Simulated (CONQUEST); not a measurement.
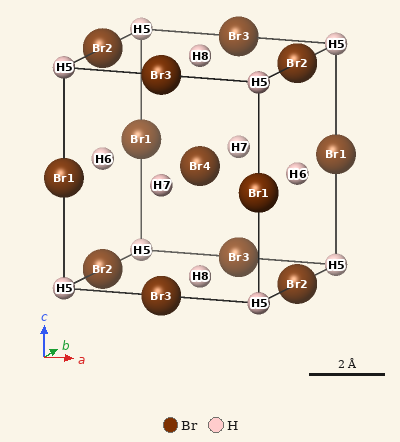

Figure 1. The starting structure (ball-and-stick view of the cell of the calculation, seen slightly off an axis; atoms are numbered from 1 in the order of the input).

## Run report: HBr, molecular dynamics (part 1 of 4)

- system: HBr (Fmmm, 8 atoms in the cell)
- method: Kohn-Sham DFT of a periodic cell, BP86, PseudoDojo NC PBE, no spin polarisation (CONQUEST 1.3)

The structure derives from an entry of the Crystallography Open Database. It belongs to a series of runs on one base structure; here: edges of the box strained at random at fixed volume.

The input:
```
IO.Title HBr
IO.Coordinates coords.dat
IO.FractionalAtomicCoords T
IO.Iprint 2
IO.Iprint_init 1
General.NumberOfSpecies 2
General.PseudopotentialType hamann
General.DistanceUnits A
General.FunctionalType -106132
General.DifferentFunctional T
AtomMove.TypeOfRun md
Grid.GridCutoff 100
DM.SolutionMethod diagon
Diag.MPMesh T
Diag.GammaCentred T
Diag.MPMeshX 3
Diag.MPMeshY 3
Diag.MPMeshZ 3
Diag.kT 0.00367493
minE.SCTolerance 1e-5
SC.MaxIters 100
IO.AtomChargeOutput T
AtomMove.NumSteps 15
AtomMove.WriteExtXYZ T
AtomMove.OutputFreq 1
AtomMove.WriteXSF F
IO.Iprint_SC 1
IO.Iprint_DM 1
AtomMove.IonTemperature 600
AtomMove.Timestep 0.5
MD.Ensemble nve
General.RNGSeed 406
%block ChemicalSpeciesLabel
1 79.900 Br
2 1.010 H
%endblock
```

Launch command:
```bash
OMP_NUM_THREADS=1 Conquest
```

Log:
```
Simulation cell dimensions:     5.5897 A  x     5.6477 A  x     6.0171 A

      Atomic coordinates (A )
         Atom         X         Y         Z  Species
            1    0.0000    0.0000    5.6854        1
            2    0.0000    5.3363    0.0000        1
            3    5.2815    0.0000    0.0000        1
            4    5.2815    5.3363    5.6854        1
            5    0.0000    0.0000    0.0000        2
            6    0.0000    5.3363    5.6854        2
            7    5.2815    0.0000    5.6854        2
            8    5.2815    5.3363    0.0000        2

         Monkhorst-Pack mesh:   3 x   3 x   3 gamma-centred
        This calculation includes non-local pseudopotentials,
         with a maximum core radius of      6.72726398

    Job title: HBr
    Job to be run: NVE MD run for    15 steps
      Initial ion temperature:   600.000K

    Ground state search:
      Support functions represented with PAO basis
      1:1 PAO to SF mapping
      Non-spin-polarised electrons
      Solving for the K matrix using diagonalisation
      Using Fermi-Dirac smearing

    Integration grid size:     48 x   60 x   60

    Integration grid spacing:  0.116 A  x 0.094 A  x 0.100 A

    Number of species:  2
    --------------------------------------------------------
    |   #  mass (au)  Charge (e)  SF Rad (A )  NSF  Label  |
    --------------------------------------------------------
    |   1     79.900       7.000        3.377    8  Br     |
    |   2      1.010       1.000        3.726    2  H      |
    --------------------------------------------------------
          SCF tolerance:                 0.00001000
          SCF iterations:               100

    LibXC version:  6. 2. 2
    Using the GGA functional Becke 88
    Using the GGA functional Perdew 86
    Minimum blocs/proc is     2700. Maximum blocs/proc is     2700
    set_atom_dens: In set_atomic_density, electrons :      32.000000000000

    Screened ion int: energy:     -46.457866030960 Ha

    md_run: starting MD run with     15 steps
    init_md: MD ensemble is nve
    init_vel: initial kinetic energy is     600.000 K
    init_thermo: starting
    init_thermo: Thermostat type: none
    init_thermo: Extended system: F
    init_baro:Barostat type:   none
    init_baro:Extended system: F
          Harris-Foulkes Energy            :       -65.088805764699089 Ha
          Free Energy (E-TS)               :       -65.092675921991912 Ha
          Harris-Foulkes Energy            :       -65.078863167055744 Ha
          Free Energy (E-TS)               :       -65.084962679001947 Ha
          Harris-Foulkes Energy            :       -65.074240453929661 Ha
          Free Energy (E-TS)               :       -65.078594334222061 Ha
          Harris-Foulkes Energy            :       -65.073211317743713 Ha
          Free Energy (E-TS)               :       -65.077876817517634 Ha
          Harris-Foulkes Energy            :       -65.073187001369817 Ha
          Free Energy (E-TS)               :       -65.077876885942615 Ha
          Harris-Foulkes Energy            :       -65.073187203856293 Ha
          Free Energy (E-TS)               :       -65.077877057158773 Ha
      PulayMixSC: Reached SCF tolerance of  0.79618E-05 after      6 iterations
      | Number of electrons      =        32.000026
      | GS Energy as E-(1/2)TS   =       -65.075532130507540 Ha
      | Free Energy as E-TS      =       -65.077877057158773 Ha
      |* Harris-Foulkes energy   =       -65.073187203856293 Ha
      |* DFT total energy        =       -65.073187145401846 Ha

      force: Maximum force :        0.00000000(Ha/A ) on atom         2 in z direction
      force: Force Residual:        0.00000000 Ha/A
      force: Total stress:          8.41732772     7.80537318     4.25299583 GPa
      force: Average pressure:     -6.82523225 GPa

      get_E_and_F: Change in energy during last step of electronic optimisation: -0.20249E-06

    MD step:      0 KE:         0.02280071 Ha IntEnergy:         -65.07318720 Ha TotalEnergy:         -65.05038649 Ha
    Ionic temperature       :    600.00000000 K
    write_md_data: starting

    md_run: iteration     1
    integrate_pt: first call
    update_pos_and_box: starting

    Screened ion int: energy:     -46.457809693806 Ha

          Harris-Foulkes Energy            :       -65.073321969472204 Ha
          Free Energy (E-TS)               :       -65.078000301110436 Ha
          Harris-Foulkes Energy            :       -65.073316966133717 Ha
          Free Energy (E-TS)               :       -65.077999567618932 Ha
          Harris-Foulkes Energy            :       -65.073322044567846 Ha
          Free Energy (E-TS)               :       -65.078001002425538 Ha
          Harris-Foulkes Energy            :       -65.073319998159988 Ha
          Free Energy (E-TS)               :       -65.077998515969270 Ha
      PulayMixSC: Reached SCF tolerance of  0.34935E-05 after      4 iterations
      | Number of electrons      =        32.000026
      | GS Energy as E-(1/2)TS   =       -65.075659257064629 Ha
      | Free Energy as E-TS      =       -65.077998515969270 Ha
      |* Harris-Foulkes energy   =       -65.073319998159988 Ha
      |* DFT total energy        =       -65.073319902874630 Ha

      force: Maximum force :        0.00464299(Ha/A ) on atom         5 in x direction
      force: Force Residual:        0.00262232 Ha/A
      force: Total stress:          8.33864010     7.70626217     4.27166905 GPa
      force: Average pressure:     -6.77219044 GPa

      get_E_and_F: Change in energy during last step of electronic optimisation:  0.20464E-05
    integrate_pt: second call

    MD step:      1 KE:         0.02292044 Ha IntEnergy:         -65.07332000 Ha TotalEnergy:         -65.05039956 Ha
    Ionic temperature       :    603.15058156 K
    Maximum force:               0.00464299 Ha/A
    Force Residual:              0.00262232 Ha/A
    Energy change:              -0.00013279 Ha
    Conserved quantity H'   :    -65.05039956 Ha
    Components of conserved quantity
    Kinetic energy          :      0.02292044 Ha
    Potential energy        :    -65.07332000 Ha

      Simulation cell dimensions:     5.5897 A  x     5.6477 A  x     6.0171 A

      Atomic coordinates (A )
         Atom         X         Y         Z  Species
            1   10.5609   10.6702    5.6827        1
            2    0.0003    5.3374   11.3694        1
            3    5.2847    0.0001    0.0014        1
            4    5.2808    5.3373    5.6873        1
            5   10.4982    0.0084    0.0216        2
            6    0.0134    5.3460    5.6612        2
            7    5.2633   10.6647    5.7103        2
            8    5.2904    5.3519    0.0262        2
    get_T_and_KE: KE:     0.022920 Ha
    get_T_and_KE: T:    603.150582 K
    get_P_and_stress:  P:    -6.421485 GPa
    get_P_and_stress: PV:     0.000000 Ha
    write_md_data: starting

    md_run: iteration     2
    integrate_pt: first call
    update_pos_and_box: starting

    Screened ion int: energy:     -46.457638355417 Ha

          Harris-Foulkes Energy            :       -65.073717480391707 Ha
          Free Energy (E-TS)               :       -65.078374409134298 Ha
          Harris-Foulkes Energy            :       -65.073727362099390 Ha
          Free Energy (E-TS)               :       -65.078381671015208 Ha
          Harris-Foulkes Energy            :       -65.073718014341551 Ha
          Free Energy (E-TS)               :       -65.078371326610181 Ha
          Harris-Foulkes Energy            :       -65.073714545080435 Ha
          Free Energy (E-TS)               :       -65.078371049096035 Ha
      PulayMixSC: Reached SCF tolerance of  0.60893E-05 after      4 iterations
      | Number of electrons      =        32.000027
      | GS Energy as E-(1/2)TS   =       -65.076042797088235 Ha
      | Free Energy as E-TS      =       -65.078371049096035 Ha
      |* Harris-Foulkes energy   =       -65.073714545080435 Ha
      |* DFT total energy        =       -65.073714132246465 Ha

      force: Maximum force :        0.00924819(Ha/A ) on atom         5 in x direction
      force: Force Residual:        0.00534748 Ha/A
      force: Total stress:          8.41730335     7.72359118     4.33338078 GPa
      force: Average pressure:     -6.82475844 GPa

      get_E_and_F: Change in energy during last step of electronic optimisation:  0.34693E-05
    integrate_pt: second call

    MD step:      2 KE:         0.02328359 Ha IntEnergy:         -65.07371455 Ha TotalEnergy:         -65.05043095 Ha
    Ionic temperature       :    612.70701906 K
    Maximum force:               0.00924819 Ha/A
    Force Residual:              0.00534748 Ha/A
    Energy change:              -0.00039455 Ha
    Conserved quantity H'   :    -65.05043095 Ha
    Components of conserved quantity
    Kinetic energy          :      0.02328359 Ha
    Potential energy        :    -65.07371455 Ha

      Simulation cell dimensions:     5.5897 A  x     5.6477 A  x     6.0171 A

      Atomic coordinates (A )
         Atom         X         Y         Z  Species
            1   10.5589   10.6678    5.6801        1
            2    0.0005    5.3385   11.3681        1
            3    5.2879    0.0003    0.0028        1
            4    5.2801    5.3382    5.6892        1
            5   10.4329    0.0169    0.0434        2
            6    0.0270    5.3558    5.6370        2
            7    5.2449   10.6566    5.7354        2
            8    5.2993    5.3676    0.0525        2
    get_T_and_KE: KE:     0.023284 Ha
    get_T_and_KE: T:    612.707019 K
    get_P_and_stress:  P:    -6.468497 GPa
    get_P_and_stress: PV:     0.000000 Ha
    write_md_data: starting

    md_run: iteration     3
    integrate_pt: first call
    update_pos_and_box: starting

    Screened ion int: energy:     -46.457344888200 Ha

          Harris-Foulkes Energy            :       -65.074401426745794 Ha
          Free Energy (E-TS)               :       -65.079003718393821 Ha
          Harris-Foulkes Energy            :       -65.074393190620128 Ha
          Free Energy (E-TS)               :       -65.079019562975759 Ha
          Harris-Foulkes Energy            :       -65.074381005375301 Ha
          Free Energy (E-TS)               :       -65.078997187033423 Ha
          Harris-Foulkes Energy            :       -65.074388458813317 Ha
          Free Energy (E-TS)               :       -65.078996519078274 Ha
          Harris-Foulkes Energy            :       -65.074383221621432 Ha
          Free Energy (E-TS)               :       -65.078996448871706 Ha
      PulayMixSC: Reached SCF tolerance of  0.54354E-05 after      5 iterations
      | Number of electrons      =        32.000029
      | GS Energy as E-(1/2)TS   =       -65.076689835246569 Ha
      | Free Energy as E-TS      =       -65.078996448871706 Ha
      |* Harris-Foulkes energy   =       -65.074383221621432 Ha
      |* DFT total energy        =       -65.074382751700199 Ha

      force: Maximum force :        0.01409774(Ha/A ) on atom         5 in x direction
      force: Force Residual:        0.00794990 Ha/A
      force: Total stress:          8.41970659     7.66390469     4.37587833 GPa
      force: Average pressure:     -6.81982987 GPa

      get_E_and_F: Change in energy during last step of electronic optimisation:  0.52372E-05
    integrate_pt: second call

    MD step:      3 KE:         0.02390291 Ha IntEnergy:         -65.07438322 Ha TotalEnergy:         -65.05048031 Ha
    Ionic temperature       :    629.00442953 K
    Maximum force:               0.01409774 Ha/A
    Force Residual:              0.00794990 Ha/A
    Energy change:              -0.00066868 Ha
    Conserved quantity H'   :    -65.05048031 Ha
    Components of conserved quantity
    Kinetic energy          :      0.02390291 Ha
    Potential energy        :    -65.07438322 Ha

      Simulation cell dimensions:     5.5897 A  x     5.6477 A  x     6.0171 A

      Atomic coordinates (A )
         Atom         X         Y         Z  Species
            1   10.5569   10.6653    5.6774        1
            2    0.0008    5.3396   11.3668        1
            3    5.2911    0.0004    0.0042        1
            4    5.2794    5.3392    5.6912        1
            5   10.3664    0.0256    0.0653        2
            6    0.0408    5.3658    5.6127        2
            7    5.2262   10.6485    5.7606        2
            8    5.3084    5.3835    0.0789        2
    get_T_and_KE: KE:     0.023903 Ha
    get_T_and_KE: T:    629.004429 K
    get_P_and_stress:  P:    -6.454092 GPa
    get_P_and_stress: PV:     0.000000 Ha
    write_md_data: starting

    md_run: iteration     4
    integrate_pt: first call
    update_pos_and_box: starting

    Screened ion int: energy:     -46.456916798581 Ha

          Harris-Foulkes Energy            :       -65.075358914416967 Ha
          Free Energy (E-TS)               :       -65.079909604287494 Ha
          Harris-Foulkes Energy            :       -65.075382655822352 Ha
          Free Energy (E-TS)               :       -65.079964068682017 Ha
          Harris-Foulkes Energy            :       -65.075332809237054 Ha
          Free Energy (E-TS)               :       -65.079893114168357 Ha
          Harris-Foulkes Energy            :       -65.075336167189292 Ha
          Free Energy (E-TS)               :       -65.079893108323063 Ha
      PulayMixSC: Reached SCF tolerance of  0.97360E-05 after      4 iterations
      | Number of electrons      =        32.000029
      | GS Energy as E-(1/2)TS   =       -65.077614637756170 Ha
      | Free Energy as E-TS      =       -65.079893108323063 Ha
      |* Harris-Foulkes energy   =       -65.075336167189292 Ha
      |* DFT total energy        =       -65.075334993558712 Ha

      force: Maximum force :        0.01888037(Ha/A ) on atom         3 in x direction
      force: Force Residual:        0.01089781 Ha/A
      force: Total stress:          8.46148878     7.57261527     4.39878964 GPa
      force: Average pressure:     -6.81096457 GPa

      get_E_and_F: Change in energy during last step of electronic optimisation: -0.33580E-05
    integrate_pt: second call

    MD step:      4 KE:         0.02479126 Ha IntEnergy:         -65.07533617 Ha TotalEnergy:         -65.05054491 Ha
    Ionic temperature       :    652.38114631 K
    Maximum force:               0.01888037 Ha/A
    Force Residual:              0.01089781 Ha/A
    Energy change:              -0.00095295 Ha
    Conserved quantity H'   :    -65.05054491 Ha
    Components of conserved quantity
    Kinetic energy          :      0.02479126 Ha
    Potential energy        :    -65.07533617 Ha

      Simulation cell dimensions:     5.5897 A  x     5.6477 A  x     6.0171 A

      Atomic coordinates (A )
         Atom         X         Y         Z  Species
            1   10.5549   10.6628    5.6748        1
            2    0.0011    5.3406   11.3655        1
            3    5.2944    0.0005    0.0056        1
            4    5.2787    5.3401    5.6931        1
            5   10.2982    0.0344    0.0875        2
            6    0.0550    5.3761    5.5880        2
            7    5.2072   10.6400    5.7861        2
            8    5.3176    5.3998    0.1057        2
    get_T_and_KE: KE:     0.024791 Ha
    get_T_and_KE: T:    652.381145 K
    get_P_and_stress:  P:    -6.431634 GPa
    get_P_and_stress: PV:     0.000000 Ha
    write_md_data: starting

    md_run: iteration     5
    integrate_pt: first call
    update_pos_and_box: starting

    Screened ion int: energy:     -46.456335652915 Ha
```

The BP86 dynamics run behind this took 1.8 min on one thread of Intel Xeon Platinum 8488C (Sapphire Rapids). The host was shared with other jobs, which can slow a run.
